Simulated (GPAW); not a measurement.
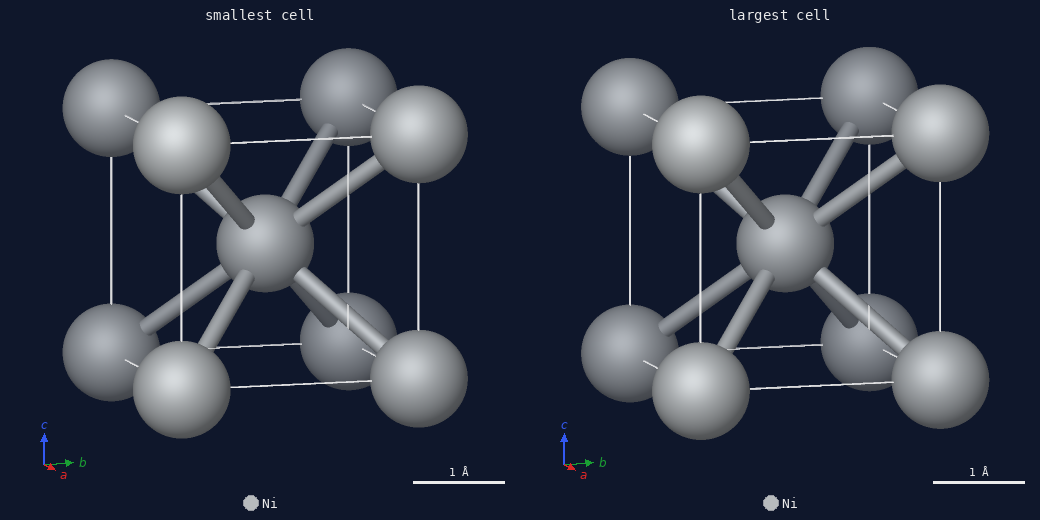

Ni, body-centred cubic (W type), space group Im-3m (No. 229), relaxed (cell and atoms, zero pressure) with five choices of dispersion term on top of PBEsol; the smallest and the largest of the relaxed conventional cells are drawn to one scale (sticks follow a distance rule). The start was a structure listed in the Materials Project. This isn't the form of Ni at room conditions, which is fcc.

Alike in all runs: GPAW 26.7.0; functional PBEsol; potentials PAW data sets generated in the run's folder for this functional; cutoff 600 eV; k mesh 13 × 13 × 13 on the run's cell of 1 atom; occupations fermi-dirac, width 0.05 eV; collinear spin, ferromagnetic start; no spin-orbit coupling. All runs are metallic.

| level | volume (Å³/atom) | a (Å) | moment (μB/atom) |
| --- | --- | --- | --- |
| D4 | ? | ? | ? |
| D3(BJ)-ATM | 10.39 | 2.750 | 0.57 |
| D3(BJ) | 10.32 | 2.743 | 0.56 |
| D3 | 10.32 | 2.743 | 0.56 |
| none | 10.61 | 2.769 | 0.59 |

What does D4 give?

Answer. Volume 10.45 Å³/atom; a 2.755 Å; moment 0.57 μB/atom. That is between D3(BJ)-ATM and none in volume.

Order the levels by the relaxed volume, smallest first.

Answer. D3 and D3(BJ) (10.32 Å³/atom), D3(BJ)-ATM (10.39 Å³/atom), D4 (10.45 Å³/atom), none (10.61 Å³/atom). Rows within a few tenths of a per cent can't be told apart.

Caveat: each step starts from the last one's moments, so a moment once lost doesn't come back; the grids may change between steps; pairwise dispersion terms can overbind metals strongly.

Run times: 5 timed runs behind this took 71 s to 2 min of wall time each (median 1.9 min), on one thread of Intel Xeon Platinum 8175M (Skylake/Cascade Lake). Of these: PBEsol cell relaxation, 71 s; PBEsol+D3(BJ) cell relaxation, 1.8 min; PBEsol+D3 cell relaxation, 1.9 min; PBEsol+D4 cell relaxation, 2 min. This isn't a like-for-like benchmark. The hosts were shared, so the times are rough.
